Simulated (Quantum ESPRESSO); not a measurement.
## HfO₂: single-point calculation (part 1 of 2)

System: HfO₂ (6 atoms in the cell).
Method: Kohn-Sham DFT of a periodic cell, LDA, GBRV 1.5 LDA, no spin polarisation (Quantum ESPRESSO 7.5).

The structure derives from a Materials Project entry. The volume is scaled by 1.02.

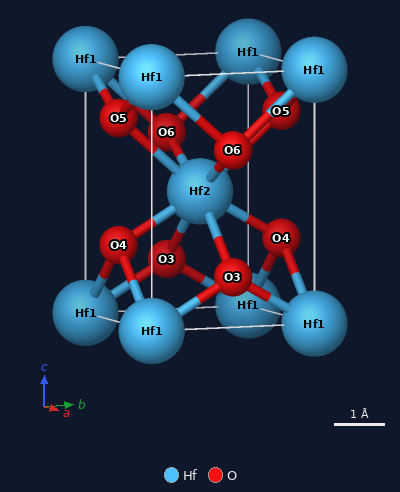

Fig. 1: The structure as given in the input (ball-and-stick view of the cell of the calculation, seen slightly off an axis; atoms are numbered from 1 in the order of the input).

## The input
```
&CONTROL
  calculation = 'scf'
  prefix = 'pwscf'
  outdir = './tmp'
  pseudo_dir = './pseudo'
  tstress = .true.
  disk_io = 'nowf'
/
&SYSTEM
  ibrav = 0
  nat = 6
  ntyp = 2
  ecutwfc = 45
  ecutrho = 360
  nbnd = 33
  occupations = 'smearing'
  smearing = 'fd'
  degauss = 0.00367493
/
&ELECTRONS
  conv_thr = 1.2d-09
  electron_maxstep = 120
  mixing_beta = 0.5
/
ATOMIC_SPECIES
Hf   178.4900 hf_lda_v1.uspp.F.UPF
O     15.9990 o_lda_v1.2.uspp.F.UPF
CELL_PARAMETERS angstrom
   3.5815830586    0.0000000000    0.0000000000
   0.0000000000    3.5815830586    0.0000000000
   0.0000000000    0.0000000000    5.2061129447
ATOMIC_POSITIONS crystal
Hf     0.0000000000    0.0000000000    0.0000000000
Hf     0.5000000000    0.5000000000    0.5000000000
O      0.0000000000    0.5000000000    0.1972078800
O      0.5000000000    0.0000000000    0.3027921200
O      0.5000000000    0.0000000000    0.8027921200
O      0.0000000000    0.5000000000    0.6972078800
K_POINTS automatic
8 8 5 0 0 0
```

Launch command:
```bash
OMP_NUM_THREADS=1 mpirun -n 2 pw.x -nk 2 -in pw.in > pw.out
```

## Output
```
This program is part of the open-source Quantum ESPRESSO suite
     for quantum simulation of materials; please cite
         "P. Giannozzi et al., J. Phys.:Condens. Matter 21 395502 (2009);
         "P. Giannozzi et al., J. Phys.:Condens. Matter 29 465901 (2017);
         "P. Giannozzi et al., J. Chem. Phys. 152 154105 (2020);
          URL
     in publications or presentations arising from this work. More details at

     Message from routine setup:
     using ibrav=0 with symmetry is DISCOURAGED, use correct ibrav instead

     K-points division:     npool     =       2
     Subspace diagonalization in iterative solution of the eigenvalue problem:
     a serial algorithm will be used

     G-vector sticks info
     --------------------
     sticks:   dense  smooth     PW     G-vecs:    dense   smooth      PW
     Sum        1313     665    193                51987    18443    3063

     Using Slab Decomposition

     bravais-lattice index     =            0
     lattice parameter (alat)  =       6.7682  a.u.
     unit-cell volume          =     450.6717 (a.u.)^3
     number of atoms/cell      =            6
     number of atomic types    =            2
     number of electrons       =        48.00
     number of Kohn-Sham states=           33
     kinetic-energy cutoff     =      45.0000  Ry
     charge density cutoff     =     360.0000  Ry
     scf convergence threshold =      1.2E-09
     mixing beta               =       0.5000
     number of iterations used =            8  plain     mixing
     Exchange-correlation= SLA  PZ   NOGX NOGC
                           (   1   1   0   0   0   0   0)

     celldm(1)=   6.768211  celldm(2)=   0.000000  celldm(3)=   0.000000
     celldm(4)=   0.000000  celldm(5)=   0.000000  celldm(6)=   0.000000

     crystal axes: (cart. coord. in units of alat)
               a(1) = (   1.000000   0.000000   0.000000 )
               a(2) = (   0.000000   1.000000   0.000000 )
               a(3) = (   0.000000   0.000000   1.453579 )

     reciprocal axes: (cart. coord. in units 2 pi/alat)
               b(1) = (  1.000000  0.000000  0.000000 )
               b(2) = (  0.000000  1.000000  0.000000 )
               b(3) = (  0.000000  0.000000  0.687957 )

     PseudoPot. # 1 for Hf read from file:
     hf_lda_v1.uspp.F.UPF
     Pseudo is Ultrasoft + core correction, Zval = 12.0
     Generated by new atomic code, or converted to UPF format
     Using radial grid of  921 points,  8 beta functions with:
                l(1) =   0
                l(2) =   0
                l(3) =   0
                l(4) =   1
                l(5) =   1
                l(6) =   2
                l(7) =   2
                l(8) =   3
     Q(r) pseudized with  6 coefficients,  rinner =    1.200   1.200   1.200
                                                       1.200   1.200   1.200
                                                       1.200

     PseudoPot. # 2 for O  read from file:
     o_lda_v1.2.uspp.F.UPF
     Pseudo is Ultrasoft + core correction, Zval =  6.0
     Generated by new atomic code, or converted to UPF format
     Using radial grid of  737 points,  5 beta functions with:
                l(1) =   0
                l(2) =   0
                l(3) =   1
                l(4) =   1
                l(5) =   2
     Q(r) pseudized with  8 coefficients,  rinner =    0.900   0.900   0.900
                                                       0.900   0.900

     atomic species   valence    mass     pseudopotential
     Hf               12.00   178.49000     Hf( 1.00)
     O                 6.00    15.99900     O ( 1.00)

     16 Sym. Ops., with inversion, found ( 8 have fractional translation)

   Cartesian axes

     site n.     atom                  positions (alat units)
         1        Hf     tau(   1) = (   0.0000000   0.0000000   0.0000000  )
         2        Hf     tau(   2) = (   0.5000000   0.5000000   0.7267894  )
         3        O      tau(   3) = (   0.0000000   0.5000000   0.2866572  )
         4        O      tau(   4) = (   0.5000000   0.0000000   0.4401322  )
         5        O      tau(   5) = (   0.5000000   0.0000000   1.1669215  )
         6        O      tau(   6) = (   0.0000000   0.5000000   1.0134465  )

     number of k points=    45  Fermi-Dirac smearing, width (Ry)=  0.0037
                       cart. coord. in units 2pi/alat
        k(    1) = (   0.0000000   0.0000000   0.0000000), wk =   0.0062500
        k(    2) = (   0.0000000   0.0000000   0.1375914), wk =   0.0125000
        k(    3) = (   0.0000000   0.0000000   0.2751829), wk =   0.0125000
        k(    4) = (   0.0000000   0.1250000   0.0000000), wk =   0.0250000
        k(    5) = (   0.0000000   0.1250000   0.1375914), wk =   0.0500000
        k(    6) = (   0.0000000   0.1250000   0.2751829), wk =   0.0500000
        k(    7) = (   0.0000000   0.2500000   0.0000000), wk =   0.0250000
        k(    8) = (   0.0000000   0.2500000   0.1375914), wk =   0.0500000
        k(    9) = (   0.0000000   0.2500000   0.2751829), wk =   0.0500000
        k(   10) = (   0.0000000   0.3750000   0.0000000), wk =   0.0250000
        k(   11) = (   0.0000000   0.3750000   0.1375914), wk =   0.0500000
        k(   12) = (   0.0000000   0.3750000   0.2751829), wk =   0.0500000
        k(   13) = (   0.0000000  -0.5000000   0.0000000), wk =   0.0125000
        k(   14) = (   0.0000000  -0.5000000   0.1375914), wk =   0.0250000
        k(   15) = (   0.0000000  -0.5000000   0.2751829), wk =   0.0250000
        k(   16) = (   0.1250000   0.1250000   0.0000000), wk =   0.0250000
        k(   17) = (   0.1250000   0.1250000   0.1375914), wk =   0.0500000
        k(   18) = (   0.1250000   0.1250000   0.2751829), wk =   0.0500000
        k(   19) = (   0.1250000   0.2500000   0.0000000), wk =   0.0500000
        k(   20) = (   0.1250000   0.2500000   0.1375914), wk =   0.1000000
        k(   21) = (   0.1250000   0.2500000   0.2751829), wk =   0.1000000
        k(   22) = (   0.1250000   0.3750000   0.0000000), wk =   0.0500000
        k(   23) = (   0.1250000   0.3750000   0.1375914), wk =   0.1000000
        k(   24) = (   0.1250000   0.3750000   0.2751829), wk =   0.1000000
        k(   25) = (   0.1250000  -0.5000000   0.0000000), wk =   0.0250000
        k(   26) = (   0.1250000  -0.5000000   0.1375914), wk =   0.0500000
        k(   27) = (   0.1250000  -0.5000000   0.2751829), wk =   0.0500000
        k(   28) = (   0.2500000   0.2500000   0.0000000), wk =   0.0250000
        k(   29) = (   0.2500000   0.2500000   0.1375914), wk =   0.0500000
        k(   30) = (   0.2500000   0.2500000   0.2751829), wk =   0.0500000
        k(   31) = (   0.2500000   0.3750000   0.0000000), wk =   0.0500000
        k(   32) = (   0.2500000   0.3750000   0.1375914), wk =   0.1000000
        k(   33) = (   0.2500000   0.3750000   0.2751829), wk =   0.1000000
        k(   34) = (   0.2500000  -0.5000000   0.0000000), wk =   0.0250000
        k(   35) = (   0.2500000  -0.5000000   0.1375914), wk =   0.0500000
        k(   36) = (   0.2500000  -0.5000000   0.2751829), wk =   0.0500000
        k(   37) = (   0.3750000   0.3750000   0.0000000), wk =   0.0250000
        k(   38) = (   0.3750000   0.3750000   0.1375914), wk =   0.0500000
        k(   39) = (   0.3750000   0.3750000   0.2751829), wk =   0.0500000
        k(   40) = (   0.3750000  -0.5000000   0.0000000), wk =   0.0250000
        k(   41) = (   0.3750000  -0.5000000   0.1375914), wk =   0.0500000
        k(   42) = (   0.3750000  -0.5000000   0.2751829), wk =   0.0500000
        k(   43) = (  -0.5000000  -0.5000000   0.0000000), wk =   0.0062500
        k(   44) = (  -0.5000000  -0.5000000   0.1375914), wk =   0.0125000
        k(   45) = (  -0.5000000  -0.5000000   0.2751829), wk =   0.0125000

     Dense  grid:    51987 G-vectors     FFT dimensions: (  48,  48,  60)

     Smooth grid:    18443 G-vectors     FFT dimensions: (  30,  30,  48)

     Check: negative core charge=   -0.000002

     Initial potential from superposition of free atoms

     starting charge      44.0000, renormalised to      48.0000

     negative rho (up, down):  2.330E-01 0.000E+00
     Starting wfcs are   42 randomized atomic wfcs

     Self-consistent Calculation

     iteration #  1     ecut=    45.00 Ry     beta= 0.50
     Davidson diagonalization with overlap
     ethr =  1.00E-02,  avg # of iterations =  2.2

     negative rho (up, down):  2.227E-01 0.000E+00

     total energy              =    -447.01906928 Ry
     estimated scf accuracy    <       2.02873951 Ry

     iteration #  2     ecut=    45.00 Ry     beta= 0.50
     Davidson diagonalization with overlap
     ethr =  4.23E-03,  avg # of iterations =  2.0

     negative rho (up, down):  2.237E-01 0.000E+00

     total energy              =    -447.25948923 Ry
     estimated scf accuracy    <       0.35066622 Ry

     iteration #  3     ecut=    45.00 Ry     beta= 0.50
     Davidson diagonalization with overlap
     ethr =  7.31E-04,  avg # of iterations =  2.0

     negative rho (up, down):  2.259E-01 0.000E+00

     total energy              =    -447.31062074 Ry
     estimated scf accuracy    <       0.03606804 Ry

     iteration #  4     ecut=    45.00 Ry     beta= 0.50
     Davidson diagonalization with overlap
     ethr =  7.51E-05,  avg # of iterations =  4.7

     negative rho (up, down):  2.281E-01 0.000E+00

     total energy              =    -447.31746994 Ry
     estimated scf accuracy    <       0.00123303 Ry

     iteration #  5     ecut=    45.00 Ry     beta= 0.50
     Davidson diagonalization with overlap
     ethr =  2.57E-06,  avg # of iterations =  6.7

     negative rho (up, down):  2.281E-01 0.000E+00

     total energy              =    -447.31759315 Ry
     estimated scf accuracy    <       0.00021350 Ry

     iteration #  6     ecut=    45.00 Ry     beta= 0.50
     Davidson diagonalization with overlap
     ethr =  4.45E-07,  avg # of iterations =  2.5

     negative rho (up, down):  2.281E-01 0.000E+00

     total energy              =    -447.31764874 Ry
     estimated scf accuracy    <       0.00001717 Ry

     iteration #  7     ecut=    45.00 Ry     beta= 0.50
     Davidson diagonalization with overlap
     ethr =  3.58E-08,  avg # of iterations =  1.6

     negative rho (up, down):  2.281E-01 0.000E+00

     total energy              =    -447.31765102 Ry
     estimated scf accuracy    <       0.00000059 Ry

     iteration #  8     ecut=    45.00 Ry     beta= 0.50
     Davidson diagonalization with overlap
     ethr =  1.23E-09,  avg # of iterations =  2.8

     negative rho (up, down):  2.281E-01 0.000E+00

     total energy              =    -447.31765114 Ry
     estimated scf accuracy    <       0.00000003 Ry

     iteration #  9     ecut=    45.00 Ry     beta= 0.50
     Davidson diagonalization with overlap
     ethr =  5.24E-11,  avg # of iterations =  2.7

     negative rho (up, down):  2.280E-01 0.000E+00

     total energy              =    -447.31765114 Ry
     estimated scf accuracy    <       0.00000001 Ry

     iteration # 10     ecut=    45.00 Ry     beta= 0.50
     Davidson diagonalization with overlap
     ethr =  2.22E-11,  avg # of iterations =  2.2

     negative rho (up, down):  2.280E-01 0.000E+00

     End of self-consistent calculation

          k = 0.0000 0.0000 0.0000 (  2301 PWs)   bands (ev):

   -49.2546 -49.2389 -18.2777 -17.9331 -17.9331 -17.8700 -17.8257 -17.8257
    -6.7407  -5.0864  -4.7537  -4.1099   5.6118   6.2206   6.4162   6.4162
     8.3072   8.3072   9.6407   9.6407  10.2434  10.8186  10.8680  10.8680
    15.4521  15.5093  16.7151  16.9355  17.2145  18.3554  19.8249  19.8249
    21.5923

          k = 0.0000 0.0000 0.1376 (  2289 PWs)   bands (ev):

   -49.2531 -49.2404 -18.2417 -17.9229 -17.9229 -17.9121 -17.8359 -17.8359
    -6.5760  -5.0011  -4.9861  -4.2047   5.9687   6.5193   6.5193   6.5908
     7.9546   7.9546   9.6311   9.9231   9.9231  10.2227  10.8948  10.8948
    15.6233  15.6649  16.7103  16.7703  17.7129  18.9441  19.8835  19.8835
    21.3105

          k = 0.0000 0.0000 0.2752 (  2305 PWs)   bands (ev):

   -49.2492 -49.2443 -18.1447 -18.0190 -17.8964 -17.8964 -17.8628 -17.8628
    -6.1287  -5.5302  -4.7683  -4.4618   6.8087   6.8087   6.9439   7.3880
     7.3880   7.5871   8.2974   8.9326  10.2542  10.2542  10.9384  10.9384
    15.9394  16.1764  16.3734  16.6126  18.7320  20.0871  20.0871  20.1202
    20.1322

          k = 0.0000 0.1250 0.0000 (  2305 PWs)   bands (ev):

   -49.2532 -49.2388 -18.2567 -17.9740 -17.9272 -17.8761 -17.8733 -17.8278
    -6.5972  -5.0500  -4.7637  -4.1748   5.5595   6.2871   6.5209   6.8699
     8.0865   8.3123   9.4977   9.5230  10.2541  10.5653  10.7417  10.8504
    15.6462  15.7843  16.6918  16.9292  17.5587  18.4410  19.5112  19.8378
    21.1849

          k = 0.0000 0.1250 0.1376 (  2291 PWs)   bands (ev):

   -49.2519 -49.2401 -18.2280 -17.9632 -17.9370 -17.9178 -17.8564 -17.8373
    -6.4462  -5.0214  -4.9284  -4.2576   5.8903   6.5112   6.6109   7.0833
     7.8464   7.9507   9.5723   9.8045   9.8541  10.2349  10.6111  10.7886
    15.8162  15.8527  16.6969  16.7704  17.9640  18.9540  19.5675  19.9026
    20.8756

          k = 0.0000 0.1250 0.2752 (  2301 PWs)   bands (ev):

   -49.2482 -49.2438 -18.1502 -18.0424 -17.9242 -17.8932 -17.8755 -17.8621
    -6.0355  -5.4863  -4.7553  -4.4837   6.6395   6.8705   6.9554   7.3998
     7.4980   7.8559   8.4608   9.0447  10.0101  10.1535  10.6871  10.7934
    16.0406  16.2166  16.4417  16.6293  18.6875  19.3178  20.0775  20.1269
    20.4817

          k = 0.0000 0.2500 0.0000 (  2294 PWs)   bands (ev):

   -49.2497 -49.2386 -18.1997 -18.0647 -17.9861 -17.9110 -17.9025 -17.8347
    -6.2222  -5.0089  -4.7760  -4.3293   5.7668   6.4323   6.8262   7.5287
     7.8843   8.3514   9.1042   9.1197   9.9102  10.1903  10.6476  10.8940
    15.9218  16.3220  16.4198  16.9255  18.2645  18.7310  19.1768  19.9036
    20.2978

          k = 0.0000 0.2500 0.1376 (  2302 PWs)   bands (ev):

   -49.2487 -49.2397 -18.2033 -18.0375 -18.0277 -17.9037 -17.8855 -17.8420
    -6.1147  -5.1010  -4.7857  -4.3794   6.0417   6.6089   6.8727   7.5574
     7.9408   7.9612   9.1538   9.4999   9.9109  10.0010  10.2004  10.6851
    15.9739  16.2544  16.5257  16.8062  18.3641  18.8872  19.4283  19.9808
    20.3138

          k = 0.0000 0.2500 0.2752 (  2279 PWs)   bands (ev):

   -49.2459 -49.2425 -18.1879 -18.1125 -17.9650 -17.8900 -17.8847 -17.8609
    -5.8213  -5.4287  -4.6877  -4.5138   6.6343   6.8873   7.0376   7.4314
     7.6767   8.3670   8.8815   9.0959   9.5718   9.8983  10.1534  10.5281
    16.1035  16.1114  16.6276  16.6522  18.4819  18.7563  20.1142  20.2633
    20.6080

          k = 0.0000 0.3750 0.0000 (  2298 PWs)   bands (ev):

   -49.2454 -49.2394 -18.1467 -18.1380 -18.0822 -17.9530 -17.8888 -17.8476
    -5.7549  -5.0938  -4.7484  -4.4962   6.2516   6.5316   7.3047   7.3511
     8.4826   8.4901   8.5410   8.7702   9.2540   9.9869  10.6843  10.8844
    15.9281  16.0929  16.7344  16.9343  18.0750  18.8623  19.6618  19.8029
    20.1005

          k = 0.0000 0.3750 0.1376 (  2304 PWs)   bands (ev):
```

Time and hardware: the LDA single point behind this (6 atoms in its input) needed 42 s on 2 MPI ranks of Arm Neoverse V1. The host was shared, so the time is rough.
